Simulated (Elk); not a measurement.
Band-structure calculation of PtTe$_{2}$ (part 2 of 2)

The same run, continued: PtTe$_{2}$ (P-3m1, 3 atoms in the cell); DFT, PBEsol, all-electron APW+lo, speed of light scaled, Dirac cores, scalar-relativistic bands, no spin polarisation (Elk 11.2.3 (patched build)); R·Gmax 7.5, 9×9×6 k-mesh. The structure derives from an entry of the Crystallography Open Database. It belongs to a series of runs on one base structure; here: speed of light scaled by 2.

Geometry of the input (Å; fractional positions):
```
4.0100  0.0000  0.0000
-2.0050  3.4728  0.0000
0.0000  0.0000  5.2010
Te 0.3333  0.6667  0.2500
Te 0.6667  0.3333  0.7500
Pt 0.0000  0.0000  0.0000
```

INFO.OUT, continued:
```
┌─────────────────┐
│ Loop number : 2 │
└─────────────────┘

Energies :
 Fermi                       :     0.21479103458598
 sum of occupied eigenvalues :     -18688.601075325
 electron kinetic            :      31546.784203415
 core electron kinetic       :      30374.477679910
 Coulomb                     :     -61756.925139012
 Coulomb potential           :     -49345.732826479
 nuclear-nuclear             :     -2776.0123209349
 electron-nuclear            :     -68670.964544103
 Hartree                     :      9690.0517260255
 Madelung                    :     -37084.058725773
 xc potential                :     -889.65245226199
 exchange                    :     -661.91561735221
 correlation                 :     -11.795131920718
 electron entropic           :    -0.39500192587848E-03
 total energy                :     -30883.852079871

Charges :
 core                        :    120.0000000
 valence                     :    62.00000000
 interstitial                :    7.845662467
 muffin-tins (core leakage)
  species : 1 (Te)
   atom 1                    :    48.93111870     (  0.2672811582E-02)
   atom 2                    :    48.93111870     (  0.2672811582E-02)
  species : 2 (Pt)
   atom 1                    :    76.29210012     (  0.2680271883E-02)
 total in muffin-tins        :    174.1543375
 total calculated charge     :    181.9910905
 total charge                :    182.0000000
 error                       :   0.8909499645E-02

RMS change in Kohn-Sham potential (target) :   0.1659664414     (  0.1000000000E-05)
Absolute change in total energy (target)   :   0.1955165358     (  0.1000000000E-04)

[... loops left out ...]

┌──────────────────┐
│ Loop number : 16 │
└──────────────────┘

Energies :
 Fermi                       :     0.33048467550435
 sum of occupied eigenvalues :     -18670.712461661
 electron kinetic            :      31553.440244920
 core electron kinetic       :      30374.778067456
 Coulomb                     :     -61762.031525794
 Coulomb potential           :     -49336.518711419
 nuclear-nuclear             :     -2776.0123209349
 electron-nuclear            :     -68690.601801109
 Hartree                     :      9704.5825962493
 Madelung                    :     -37093.772170085
 xc potential                :     -887.63399516190
 exchange                    :     -662.24715824846
 correlation                 :     -11.798972266696
 electron entropic           :    -0.38179029425023E-03
 total energy                :     -30882.637793180

Charges :
 core                        :    120.0000000
 valence                     :    62.00000000
 interstitial                :    7.633460510
 muffin-tins (core leakage)
  species : 1 (Te)
   atom 1                    :    48.90150730     (  0.2599395125E-02)
   atom 2                    :    48.90150730     (  0.2599395125E-02)
  species : 2 (Pt)
   atom 1                    :    76.56352489     (  0.2492519329E-02)
 total in muffin-tins        :    174.3665395
 total calculated charge     :    181.9914976
 total charge                :    182.0000000
 error                       :   0.8502431553E-02

RMS change in Kohn-Sham potential (target) :   0.2226406013E-07 (  0.1000000000E-05)
Absolute change in total energy (target)   :   0.5083638825E-05 (  0.1000000000E-04)

Convergence targets achieved

┌──────────────────┐
│ Loop number : 17 │
└──────────────────┘

Energies :
 Fermi                       :     0.33048467582320
 sum of occupied eigenvalues :     -18670.712461041
 electron kinetic            :      31553.440245085
 core electron kinetic       :      30374.778067854
 Coulomb                     :     -61762.031525290
 Coulomb potential           :     -49336.518712286
 nuclear-nuclear             :     -2776.0123209349
 electron-nuclear            :     -68690.601799208
 Hartree                     :      9704.5825948528
 Madelung                    :     -37093.772169147
 xc potential                :     -887.63399383915
 exchange                    :     -662.24715822152
 correlation                 :     -11.798972266518
 electron entropic           :    -0.38179029360909E-03
 total energy                :     -30882.637792484

Charges :
 core                        :    120.0000000
 valence                     :    62.00000000
 interstitial                :    7.633460525
 muffin-tins (core leakage)
  species : 1 (Te)
   atom 1                    :    48.90150730     (  0.2599395120E-02)
   atom 2                    :    48.90150730     (  0.2599395120E-02)
  species : 2 (Pt)
   atom 1                    :    76.56352488     (  0.2492519362E-02)
 total in muffin-tins        :    174.3665395
 total calculated charge     :    181.9914976
 total charge                :    182.0000000
 error                       :   0.8502431576E-02

┌──────────────────────────────┐
│ Self-consistent loop stopped │
└──────────────────────────────┘

Warning : the lowest level lies among the core levels :   -2.479902467      -2.672278746

Warning : core states of species 1 leak from the muffin-tin :   0.2599395120E-02

Warning : core states of species 2 leak from the muffin-tin :   0.2492519362E-02

Wrote STATE.OUT
```

File EFG.OUT:
```
(electric field gradient tensor is in Cartesian coordinates)


Species :    1 (Te), atom :    1

 EFG tensor :
  0.1872503155      0.5488862989E-12 -0.6270887514E-11
  0.5488862989E-12  0.1872503155      0.2132658894E-11
 -0.6270887514E-11  0.2132658894E-11 -0.3745006310
 trace :  -0.5551115123E-16
 eigenvalues :
 -0.3745006310      0.1872503155      0.1872503155


Species :    1 (Te), atom :    2

 EFG tensor :
  0.1872503155      0.5488036454E-12 -0.6270817418E-11
  0.5488036454E-12  0.1872503155      0.2132655644E-11
 -0.6270817418E-11  0.2132655644E-11 -0.3745006310
 trace :  -0.6106226635E-15
 eigenvalues :
 -0.3745006310      0.1872503155      0.1872503155


Species :    2 (Pt), atom :    1

 EFG tensor :
  0.2811940716      0.4892222166E-10 -0.3267501103E-10
  0.4892222166E-10  0.2811940716      0.2070044560E-10
 -0.3267501103E-10  0.2070044560E-10 -0.5623881432
 trace :  -0.4996003611E-14
 eigenvalues :
 -0.5623881432      0.2811940716      0.2811940717
```

File LINENGY.OUT:
```
Species : 1 (Te), atom : 1
 APW functions :
  l = 0, energy derivative = 0 :   0.1500000000
  l = 1, energy derivative = 0 :   0.1500000000
  l = 2, energy derivative = 0 :   0.1500000000
  l = 3, energy derivative = 0 :   0.1500000000
  l = 4, energy derivative = 0 :   0.1500000000
  l = 5, energy derivative = 0 :   0.1500000000
  l = 6, energy derivative = 0 :   0.1500000000
  l = 7, energy derivative = 0 :   0.1500000000
  l = 8, energy derivative = 0 :   0.1500000000
 local-orbital functions :
  l.o. = 1, l = 0, energy derivative = 0 :   0.1500000000
  l.o. = 1, l = 0, energy derivative = 1 :   0.1500000000
  l.o. = 2, l = 1, energy derivative = 0 :   0.1500000000
  l.o. = 2, l = 1, energy derivative = 1 :   0.1500000000
  l.o. = 3, l = 2, energy derivative = 0 :   0.1500000000
  l.o. = 3, l = 2, energy derivative = 1 :   0.1500000000
  l.o. = 4, l = 2, energy derivative = 0 :   0.1500000000
  l.o. = 4, l = 2, energy derivative = 0 :   -1.100546543
  l.o. = 5, l = 0, energy derivative = 0 :   0.1500000000
  l.o. = 5, l = 0, energy derivative = 0 :   0.3662725336

Species : 1 (Te), atom : 2
 APW functions :
  l = 0, energy derivative = 0 :   0.1500000000
  l = 1, energy derivative = 0 :   0.1500000000
  l = 2, energy derivative = 0 :   0.1500000000
  l = 3, energy derivative = 0 :   0.1500000000
  l = 4, energy derivative = 0 :   0.1500000000
  l = 5, energy derivative = 0 :   0.1500000000
  l = 6, energy derivative = 0 :   0.1500000000
  l = 7, energy derivative = 0 :   0.1500000000
  l = 8, energy derivative = 0 :   0.1500000000
 local-orbital functions :
  l.o. = 1, l = 0, energy derivative = 0 :   0.1500000000
  l.o. = 1, l = 0, energy derivative = 1 :   0.1500000000
  l.o. = 2, l = 1, energy derivative = 0 :   0.1500000000
  l.o. = 2, l = 1, energy derivative = 1 :   0.1500000000
  l.o. = 3, l = 2, energy derivative = 0 :   0.1500000000
  l.o. = 3, l = 2, energy derivative = 1 :   0.1500000000
  l.o. = 4, l = 2, energy derivative = 0 :   0.1500000000
  l.o. = 4, l = 2, energy derivative = 0 :   -1.100546543
  l.o. = 5, l = 0, energy derivative = 0 :   0.1500000000
  l.o. = 5, l = 0, energy derivative = 0 :   0.3662725336

Species : 2 (Pt), atom : 1
 APW functions :
  l = 0, energy derivative = 0 :   0.1500000000
  l = 1, energy derivative = 0 :   0.1500000000
  l = 2, energy derivative = 0 :   0.1500000000
  l = 3, energy derivative = 0 :   0.1500000000
  l = 4, energy derivative = 0 :   0.1500000000
  l = 5, energy derivative = 0 :   0.1500000000
  l = 6, energy derivative = 0 :   0.1500000000
  l = 7, energy derivative = 0 :   0.1500000000
  l = 8, energy derivative = 0 :   0.1500000000
 local-orbital functions :
  l.o. = 1, l = 0, energy derivative = 0 :   0.1500000000
  l.o. = 1, l = 0, energy derivative = 1 :   0.1500000000
  l.o. = 2, l = 1, energy derivative = 0 :   0.1500000000
  l.o. = 2, l = 1, energy derivative = 1 :   0.1500000000
  l.o. = 3, l = 2, energy derivative = 0 :   0.1500000000
  l.o. = 3, l = 2, energy derivative = 1 :   0.1500000000
  l.o. = 4, l = 3, energy derivative = 0 :   0.1500000000
  l.o. = 4, l = 3, energy derivative = 1 :   0.1500000000
  l.o. = 5, l = 3, energy derivative = 0 :   0.1500000000
  l.o. = 5, l = 3, energy derivative = 0 :   -2.478307275
  l.o. = 6, l = 1, energy derivative = 0 :   0.1500000000
  l.o. = 6, l = 1, energy derivative = 0 :   -1.484363306
  l.o. = 7, l = 2, energy derivative = 0 :   0.1500000000
  l.o. = 7, l = 2, energy derivative = 0 :   0.2395326495
  l.o. = 8, l = 3, energy derivative = 0 :   0.1500000000
  l.o. = 8, l = 3, energy derivative = 1 :   0.1500000000
  l.o. = 8, l = 3, energy derivative = 2 :   0.1500000000
```

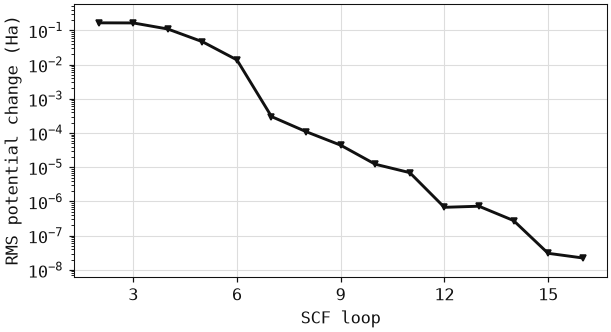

**Figure 1.** Convergence of the self-consistent field: RMS potential change against the SCF loop. The residual falls almost steadily, with no more than small rises.

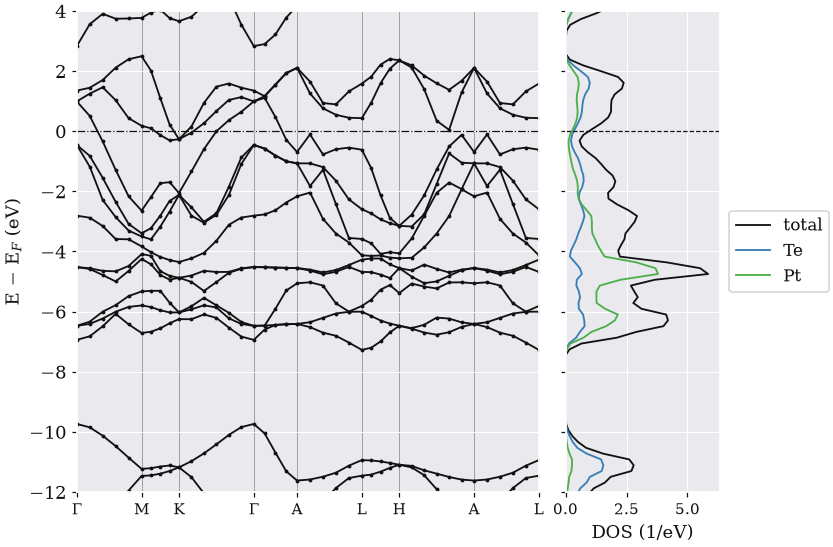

**Figure 2.** Band structure along Γ–M–K–Γ–A–L–H–A–L and density of states (resolved by atom and angular momentum inside the muffin-tin spheres), with energies from the Fermi level. Bands cross the Fermi level: a metal at this level of theory.

Timing: the Elk run behind this (3 atoms in its input) took 1.9 min (wall time) on one thread of Arm Neoverse N1. Command: `OMP_NUM_THREADS=1 elk`. The host was shared, so the time is rough.
